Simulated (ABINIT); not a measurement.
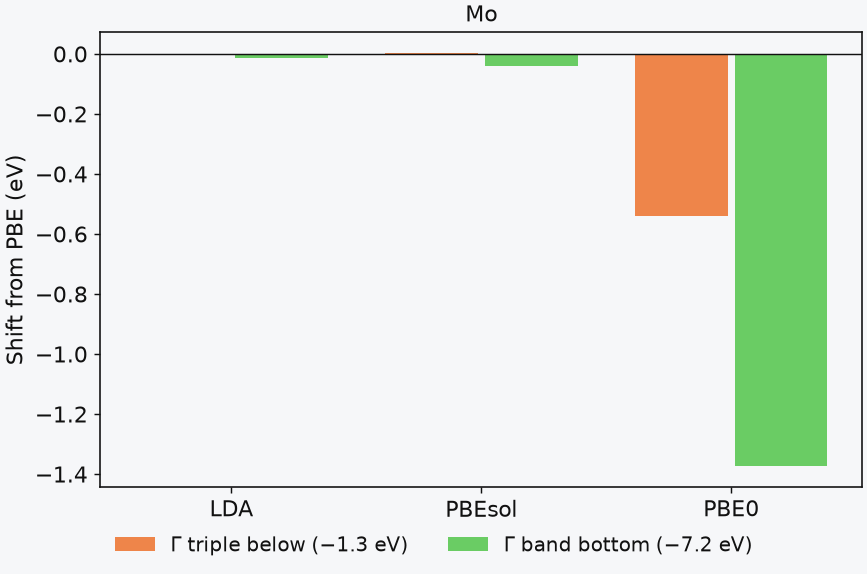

Levels near the Fermi level of bcc Mo, space group Im-3m (No. 229), 1 atom in the primitive cell (cubic a = 3.168 Å), a metal, by four methods on one cell, as shifts from PBE. Each level is counted from the Fermi level of its run and named by k point, degeneracy (spin aside) and side; the legend gives its PBE energy; the band bottom is the lowest valence level above the core-like shells.

Q: Which method departs most from PBE, and how?

A: PBE0: it moves Γ triple below by −0.54 eV and Γ band bottom by −1.37 eV. Exact exchange pushes filled levels down from the Fermi level and so widens the occupied bands. At these levels the other methods stay within 0.04 eV of PBE.

Q: How does the occupied bandwidth compare?

A: The Fermi level lies 7.17 eV (LDA), 7.15 eV (PBE), 7.19 eV (PBEsol) and 8.53 eV (PBE0) above the band bottom.

| method | Γ triple below (eV) | Γ band bottom (eV) |
| --- | --- | --- |
| LDA | −1.31 | −7.17 |
| PBE | −1.31 | −7.15 |
| PBEsol | −1.31 | −7.19 |
| PBE0 | −1.85 | −8.53 |

Settings. LDA: PseudoDojo NC SR LDA v0.4.1 standard, 9×9×9 k mesh, 952 eV cutoff, Fermi-Dirac smearing of 0.05 eV (ABINIT). PBE: PBE with D3 dispersion, PseudoDojo NC SR PBE v0.4.1 standard, 9×9×9 k mesh, 952 eV cutoff, Fermi-Dirac smearing of 0.05 eV (ABINIT 10.8.3 (patched build)). PBEsol: PseudoDojo NC SR PBEsol v0.4.1 standard, 9×9×9 k mesh, 980 eV cutoff, Fermi-Dirac smearing of 0.05 eV (ABINIT 10.8.3 (patched build)). PBE0: PseudoDojo NC SR PBE v0.4.1 standard, 8×8×8 k mesh, 952 eV cutoff, Fermi-Dirac smearing of 0.05 eV (ABINIT 10.8.3 (patched build)). No run carries moments or holds spin-orbit coupling.

LDA, PBE and PBEsol: the k mesh is thin for a metal, so its Fermi level is uncertain. PBE0: the potentials were made for another functional. PBE0: the k mesh is thin for exact exchange. PBE0: unscreened exact exchange wrongly thins out the states at the Fermi level of a metal. The meshes or smearings differ, which moves the Fermi levels.

Wall time of the runs: PBE+D3 single point, 3.4 s on 4 MPI ranks; LDA single point, 10 s on one thread; PBEsol single point, 10 s on one thread; PBE0 single point, 11 min on 4 MPI ranks. They ran on Arm Neoverse V1 or Arm Neoverse V2. Launch command of the longest: `mpirun --bind-to none -np 4 abinit run.abi > log 2>&1`. This isn't a like-for-like benchmark. The hosts were shared with other jobs.
